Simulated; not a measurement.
# TaN: geometry relaxation (part 1 of 4)

TaN (slab, 36 atoms in the cell), computed with DFT PBEsol, scalar-relativistic, plane waves, PAW, no spin polarisation.

The structure derives from an entry of the Crystallography Open Database. The input holds or restrains some coordinates. It belongs to a series of runs on one base structure; here: flat (0 0 1) slab.

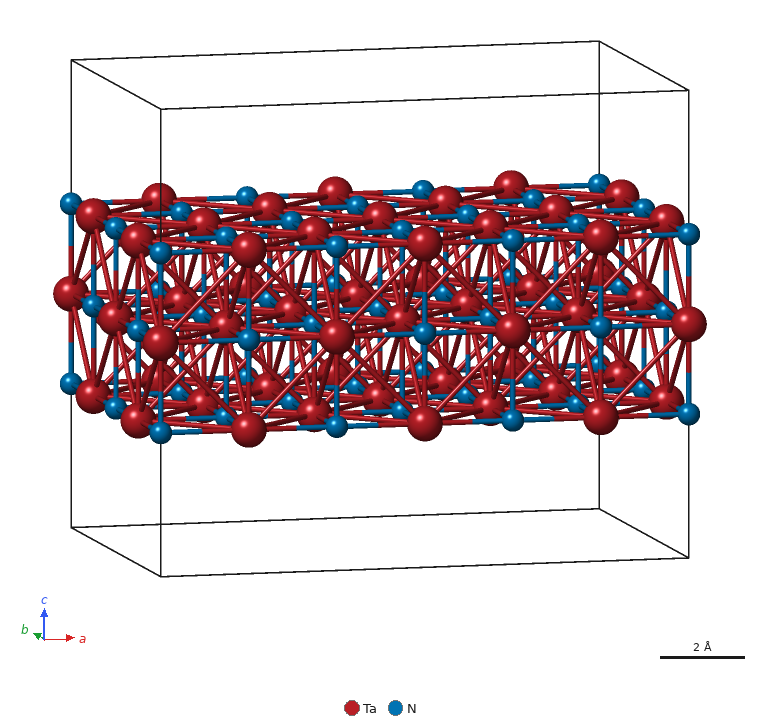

**Figure 1.** The starting structure (ball-and-stick view of the 1 × 2 repeat of the cell, with the vacuum cut short, seen slightly off an axis). An atom can appear more than once, as a periodic image.

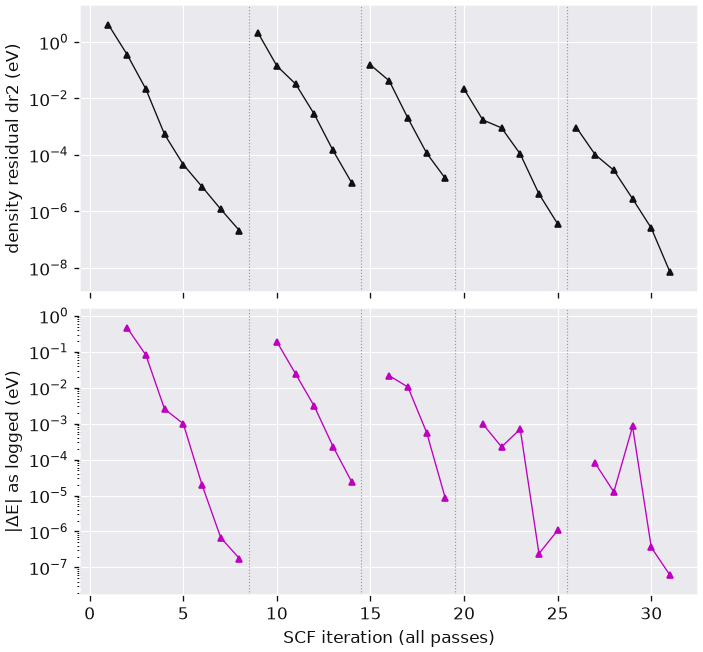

**Figure 2.** Convergence of the self-consistent field: density residual dr2 and size of the energy change against the SCF iteration. The dotted lines part the SCF passes of the relaxation: geometry steps, rejected trials and re-solves on a re-selected basis. The 5 passes take 5 to 8 iterations each, 31 in all.

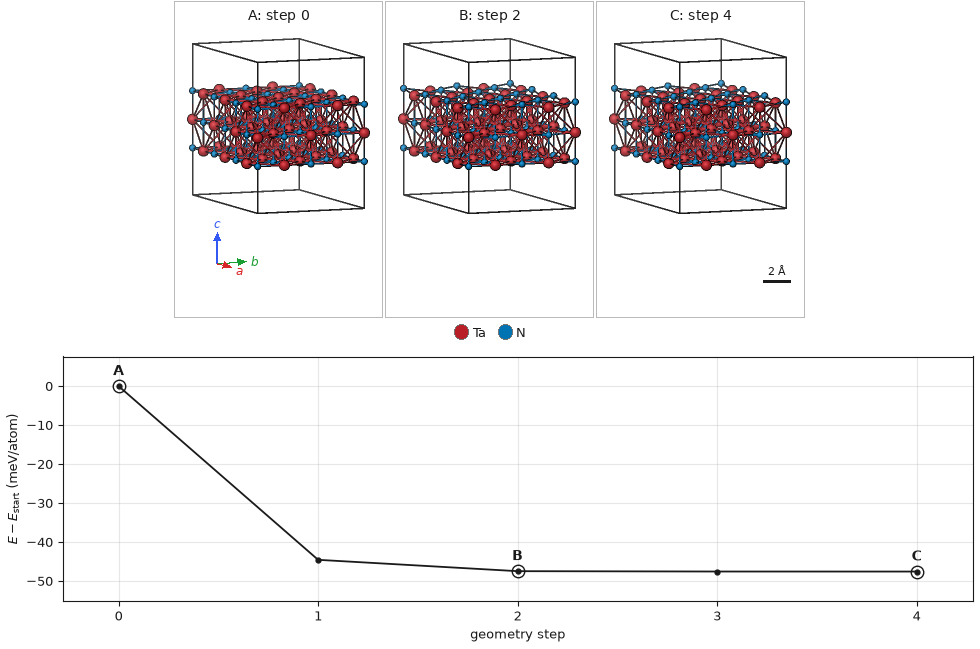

**Figure 3.** Frames of the restrained relaxation (ball-and-stick view of the 1 × 2 repeat of the cell, with the vacuum cut short (origin shifted), seen slightly off an axis) above the curves, on which the letters mark them (the first geometry is step 0 here and step 1 in the log).

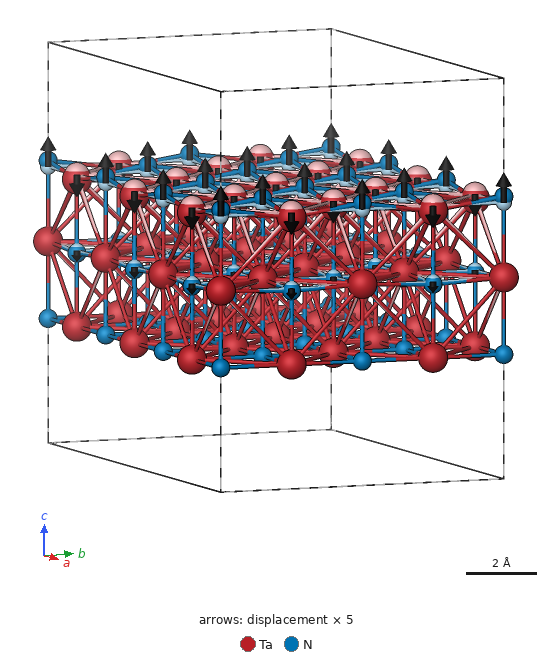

**Figure 4.** Start (faint) and end (solid) with the displacements as black arrows, magnified 5 times (ball-and-stick view of the 1 × 2 repeat of the cell, with the vacuum cut short (origin shifted), seen slightly off an axis). After 4 geometry steps the energy has fallen by 47.6 meV per atom. Largest force component left free by the constraints: 1.8 eV/Å at the start, 0.011 eV/Å at the end. The largest moves, 0.18 Å, are those of N26, N28, N30, N32, N34 and N36. By element the largest moves are N 0.18 Å, Ta 0.13 Å. The lattice vectors keep their values. Distances before and after: Ta11–N32 2.188 → 2.330 Å, Ta11–Ta29 3.094 → 2.980 Å, N12–Ta15 2.188 → 2.122 Å, N10–Ta13 2.188 → 2.222 Å. Among the angles that change: Ta29–N32–Ta29 180.0° → 164.0°, Ta11–N32–Ta29 90.0° → 82.0°, Ta11–N14–Ta11 180.0° → 174.8°. (Atoms are counted from 1 in the order of the input.)

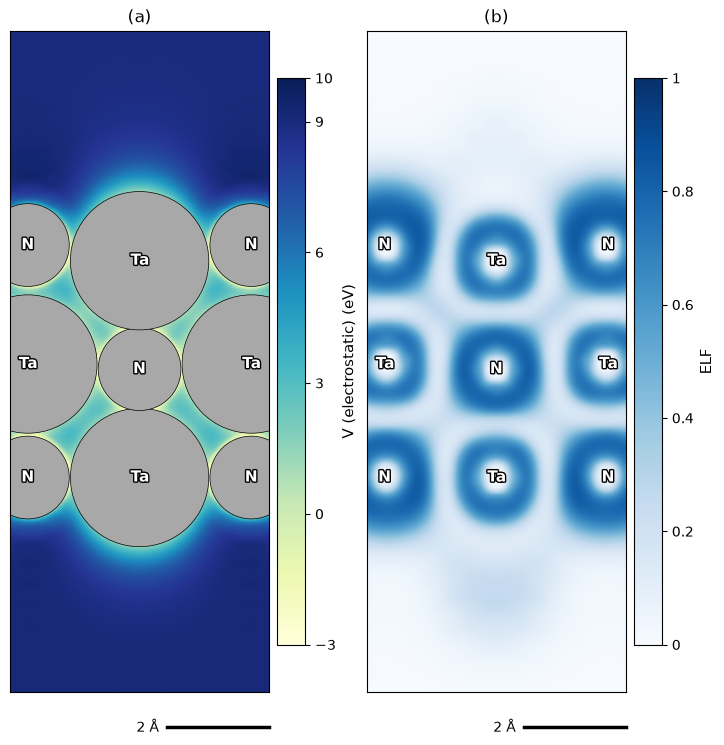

**Figure 5.** (a) electrostatic potential energy of an electron; (b) electron localisation function on the (100) plane of the calculation cell, a cut from vacuum to vacuum. Grey discs, where drawn, cover atomic cores. Atoms in the plane: Ta and N. Ta–N (2.12 Å): the ELF peaks at about 0.80 in the valence shell of N, 0.6 Å from its nucleus, and drops to about 0.25 between the two atoms; no shared pair; the contact is polar. Ta–Ta (2.98 Å): the ELF is about 0.30 at the midpoint (no shared electron pair). Ta–N (2.19 Å): the ELF is about 0.20 at the midpoint; no shared pair; the contact is polar. Ta–N (2.33 Å): the ELF is about 0.15 at the midpoint; no shared pair; the contact is polar. Ta–Ta (3.12 Å): the ELF is about 0.20 at the midpoint; no localised pair between them. The strong features right at Ta lie inside the PAW spheres (semicore, d or f shells) and say nothing about bonding. The fields are those of the smooth PAW valence density.

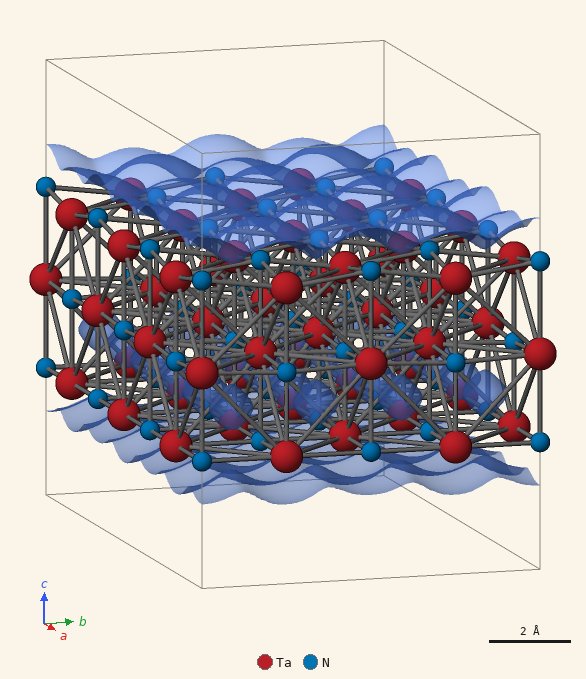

**Figure 6.** Isosurface of the valence electron density at 0.2 e/Å³ (blue), seen slightly off an axis. Sticks mark near contacts. At this value the density is joined into sheets; it holds about 95 % of the electrons treated as valence (semicore included). On the grid the lowest density along these lines, outside the cores, is 0.67 e/Å³ (Ta–N, 2.12 Å), 0.28 e/Å³ (Ta–Ta, 2.98 Å), 0.56 e/Å³ (Ta–N, 2.19 Å) and 0.43 e/Å³ (Ta–N, 2.33 Å).

The input that produced these results follows, with the program's output.

## Input
```yaml
crystal:
  lattice:
    - [13.1270682281, 0.0, 0.0]
    - [0.0, 4.3756894094, 0.0]
    - [0.0, 0.0, 18.5635341141]
  atoms:
    - { symbol: Ta, position: [0.1666666667, 0.0, 0.0808035793] }
    - { symbol: "N", position: [0.0, 0.0, 0.0808035793] }
    - { symbol: Ta, position: [0.1666666667, 0.5, 0.1986607012] }
    - { symbol: "N", position: [0.0, 0.5, 0.1986607012] }
    - { symbol: Ta, position: [0.0, 0.0, 0.1986607012] }
    - { symbol: "N", position: [0.1666666667, 0.0, 0.1986607012] }
    - { symbol: Ta, position: [0.0, 0.5, 0.0808035793] }
    - { symbol: "N", position: [0.1666666667, 0.5, 0.0808035793] }
    - { symbol: Ta, position: [0.5, 0.0, 0.0808035793] }
    - { symbol: "N", position: [0.3333333333, 0.0, 0.0808035793] }
    - { symbol: Ta, position: [0.5, 0.5, 0.1986607012] }
    - { symbol: "N", position: [0.3333333333, 0.5, 0.1986607012] }
    - { symbol: Ta, position: [0.3333333333, 0.0, 0.1986607012] }
    - { symbol: "N", position: [0.5, 0.0, 0.1986607012] }
    - { symbol: Ta, position: [0.3333333333, 0.5, 0.0808035793] }
    - { symbol: "N", position: [0.5, 0.5, 0.0808035793] }
    - { symbol: Ta, position: [0.8333333333, 0.0, 0.0808035793] }
    - { symbol: "N", position: [0.6666666667, 0.0, 0.0808035793] }
    - { symbol: Ta, position: [0.8333333333, 0.5, 0.1986607012] }
    - { symbol: "N", position: [0.6666666667, 0.5, 0.1986607012] }
    - { symbol: Ta, position: [0.6666666667, 0.0, 0.1986607012] }
    - { symbol: "N", position: [0.8333333333, 0.0, 0.1986607012] }
    - { symbol: Ta, position: [0.6666666667, 0.5, 0.0808035793] }
    - { symbol: "N", position: [0.8333333333, 0.5, 0.0808035793] }
    - { symbol: Ta, position: [0.1666666667, 0.0, 0.3165178232] }
    - { symbol: "N", position: [0.0, 0.0, 0.3165178232] }
    - { symbol: Ta, position: [0.0, 0.5, 0.3165178232] }
    - { symbol: "N", position: [0.1666666667, 0.5, 0.3165178232] }
    - { symbol: Ta, position: [0.5, 0.0, 0.3165178232] }
    - { symbol: "N", position: [0.3333333333, 0.0, 0.3165178232] }
    - { symbol: Ta, position: [0.3333333333, 0.5, 0.3165178232] }
    - { symbol: "N", position: [0.5, 0.5, 0.3165178232] }
    - { symbol: Ta, position: [0.8333333333, 0.0, 0.3165178232] }
    - { symbol: "N", position: [0.6666666667, 0.0, 0.3165178232] }
    - { symbol: Ta, position: [0.6666666667, 0.5, 0.3165178232] }
    - { symbol: "N", position: [0.8333333333, 0.5, 0.3165178232] }
basis:
  ecutwfc: 420
kpoints:
  mp_grid: { grid: [3, 8, 1] }
hamiltonian:
  xc: pbesol
scf:
  occupations: { method: gaussian, width: 0.1 }
output:
  forces: true
  eigenvalues: true
  populations: true
  write_density: true
  write_potential: true
  elf: true
  volumetric_format: npy
relax:
  adjacent_minimum: "off"
  f_tol: 0.02
  max_steps: 45
  constraints: [{ sites: [0, 1, 6, 7, 8, 9, 14, 15, 16, 17, 22, 23] }]
efield:
  axis: 3
  dipole_correction: true
  ramp_width: 0.04
```

Run as:
```bash
dft run input.yaml --threads 4 --pin off --max-ram 11264MiB --backend cpu --events-out ev --progress --plain --runs-dir out
```

## Log
```
Engine: dft, x86_64-unknown-linux-gnu
Pseudopotentials: kind: paw
Pseudopotential: Ta, paw, valence charge 13, recommended cutoff 420 eV (normal), Ta.paw
Pseudopotential: N, paw, valence charge 5, recommended cutoff 420 eV (normal), N.paw
Functional definition: PBEsol
  exchange = pbesol_x
  correlation = pbesol_c
Crystal: 36 atoms, lattice volume = 1066.289 Å³
Basis set: ecut = 420 eV, 20751 PW (Γ), exchange–correlation on 180×60×250 points (8 copies of the dense FFT grid, shifted against one another)
Bands: 198, of which v1, the nominal top of the filled ones, is band 162 counted from 1 (161 counted from 0)
Symmetry: 24 space group operations
k-points: 10 of 24
Non-local potential: Ta, projectors of the file, l = 0: 3, l = 1: 2, l = 2: 2, l = 3: 1
Non-local potential: N, projectors of the file, l = 0: 2, l = 1: 2, l = 2: 1
PAW form: soft (Blöchl's): semilocal exchange-correlation on the pseudo side does not see the compensation charge
PAW frozen core: Ta, regenerated for the run's functional, and the local potential with it (the file was generated under x = pbe(κ = 0.804, μ = 0.2195149727645171), c = pbe(β = 0.06672455060314922))
PAW frozen core: N, regenerated for the run's functional, and the local potential with it (the file was generated under x = pbe(κ = 0.804, μ = 0.2195149727645171), c = pbe(β = 0.06672455060314922))
PAW one-centre angular grid: Ta, 590 points (default); XC on 64 Gauss nodes
PAW one-centre angular grid: N, 110 points (default); XC on 64 Gauss nodes
Initial density: superposition of atomic densities (neutral atoms: chi_scale 0, normalization atom), corrected by the library's trained network
Initial wavefunctions: pseudopotential atomic-orbital guess
Functional: x = pbesol(κ = 0.804, μ = 0.12345679012345678), c = pbesol(β = 0.046)
SCF iter   1: F=—  HF=-183353.809368 eV  |F-HF|=—  |Δ(HF+E_count)|=         —  Δρ=1.22e-2  dr2=4.11e0  ethr=1.77e-3  p=0.000 e·Å  D=7.32e-7 V/Å  ΔV_dip=-0.00 eV  dr2_dipole=1.75e-8  V_vac-E_F(+/−)=3.72/3.72 eV  ⟨swp⟩=9.2  Hψ=10170  notcnv=0
efield: sawtooth ramp at fractional position 0.6787 (placed from the atoms, in the widest stretch of the axis that holds none; the zero of the levels goes with the place), width 0.0400; the density the first Hamiltonian is built on has a dipole p = 0.000 e·Å; the dipole correction subtracts the counter field D = 7.32e-7 V/Å, which shifts the + side's vacuum level by -0.00 eV against the − side's; the planar-averaged density in the ramp window peaks in size at 4.9e-5 e/Å³
preconditioner: auto → LDOS  [metal: Δε(μ)=0.055 eV  Ē_g=8.703 eV  σ=0.100 eV  W_gap=0.30  n_scr=210 (ndim 8)  ℏωp=15.3 eV  f_vac=0.552  D(μ)=21.78/eV (n_scr^D=128)  β→1.0]
SCF iter   2: F=—  HF=-183353.345250 eV  |F-HF|=—  |Δ(HF+E_count)|=   4.64e-1  Δρ=6.46e-3  dr2=3.60e-1  ethr=1.27e-3  p=-0.000 e·Å  D=-3.93e-5 V/Å  ΔV_dip=0.00 eV  dr2_dipole=1.15e-6  V_vac-E_F(+/−)=3.76/3.76 eV  ⟨swp⟩=3.0  Hψ=3303  notcnv=0  defer=242
SCF iter   3: F=—  HF=-183353.264177 eV  |F-HF|=—  |Δ(HF+E_count)|=   8.11e-2  Δρ=1.14e-3  dr2=2.16e-2  ethr=1.11e-4  p=0.000 e·Å  D=3.12e-5 V/Å  ΔV_dip=-0.00 eV  dr2_dipole=1.18e-6  V_vac-E_F(+/−)=3.78/3.78 eV  ⟨swp⟩=3.1  Hψ=3444  notcnv=0  defer=243
SCF iter   4: F=—  HF=-183353.261633 eV  |F-HF|=—  |Δ(HF+E_count)|=   2.54e-3  Δρ=1.89e-4  dr2=5.36e-4  ethr=6.67e-6  p=-0.000 e·Å  D=-1.50e-5 V/Å  ΔV_dip=0.00 eV  dr2_dipole=1.18e-7  V_vac-E_F(+/−)=3.78/3.78 eV  ⟨swp⟩=2.3  Hψ=2931  notcnv=0  defer=243
SCF iter   5: F=—  HF=-183353.262629 eV  |F-HF|=—  |Δ(HF+E_count)|=   9.96e-4  Δρ=4.36e-5  dr2=4.56e-5  ethr=1.65e-7  p=0.000 e·Å  D=8.23e-6 V/Å  ΔV_dip=-0.00 eV  dr2_dipole=4.00e-8  V_vac-E_F(+/−)=3.78/3.78 eV  ⟨swp⟩=3.2  Hψ=3819  notcnv=0  defer=234
iter 6 did not close the SCF: its close was put off until two iterations running show no level that it waits for move by more than its bar (scf_convergence_deferred on its scf_iter line)
SCF iter   6: F=-183353.262645 eV  HF=-183353.262649 eV  |F-HF|=4.03e-6  |Δ(HF+E_count)|=   1.99e-5  Δρ=1.81e-5  dr2=7.54e-6  ethr=3.09e-9  p=-0.000 e·Å  D=-1.03e-5 V/Å  ΔV_dip=0.00 eV  dr2_dipole=2.14e-8  V_vac-E_F(+/−)=3.79/3.79 eV  ⟨swp⟩=27.1  Hψ=24162  notcnv=0
iter 7 did not close the SCF: its close was put off until two iterations running show no level that it waits for move by more than its bar (scf_convergence_deferred on its scf_iter line)
SCF iter   7: F=-183353.262648 eV  HF=-183353.262648 eV  |F-HF|=7.94e-7  |Δ(HF+E_count)|=   6.74e-7  Δρ=6.28e-6  dr2=1.20e-6  ethr=2.33e-9  p=0.000 e·Å  D=3.95e-6 V/Å  ΔV_dip=-0.00 eV  dr2_dipole=1.55e-8  V_vac-E_F(+/−)=3.79/3.79 eV  ⟨swp⟩=13.5  Hψ=19384  notcnv=0
SCF iter   8: F=-183353.262648 eV  HF=-183353.262648 eV  |F-HF|=1.50e-7  |Δ(HF+E_count)|=   1.76e-7  Δρ=3.10e-6  dr2=2.09e-7  ethr=3.71e-10  p=-0.000 e·Å  D=-2.62e-6 V/Å  ΔV_dip=0.00 eV  dr2_dipole=4.68e-9  V_vac-E_F(+/−)=3.79/3.79 eV  ⟨swp⟩=11.6  Hψ=17804  notcnv=0
SCF 1 converged in 8 iterations: F = -183353.262648 eV  dr2 = 2.09e-7
  greatest PAW one-centre occupation: 1.000 electrons in one spin orbital (limit 2), on the Ta atom at site 20 (counted from 0), in its partial waves of l = 0
relax step   1: F+E_penalty+E_count = -183353.26264811 eV  Δ(F+E_penalty+E_count) = +0.000e0 eV  max|allowed force component| = 1.779e0 eV/Å  Δτ_max = 0.0000 Å  (8 SCF iters, dr2 threshold 1.00e-5 eV, accepted)
Initial density: handed on by an earlier stage of this run
Initial wavefunctions: those handed on with the density
iter 1 solved again at ethr=6.33e-4 eV; its pass at ethr=3.10e-3 eV (dr2=2.05e0 eV) is discarded
```

Run time: a run of the PBEsol relaxation behind this (36 atoms in its input) took 7 min on 4 threads of Intel Xeon Platinum 8259CL (Skylake/Cascade Lake), with a peak memory of 4.5 GiB. The host was shared with other jobs. The program was a development build.
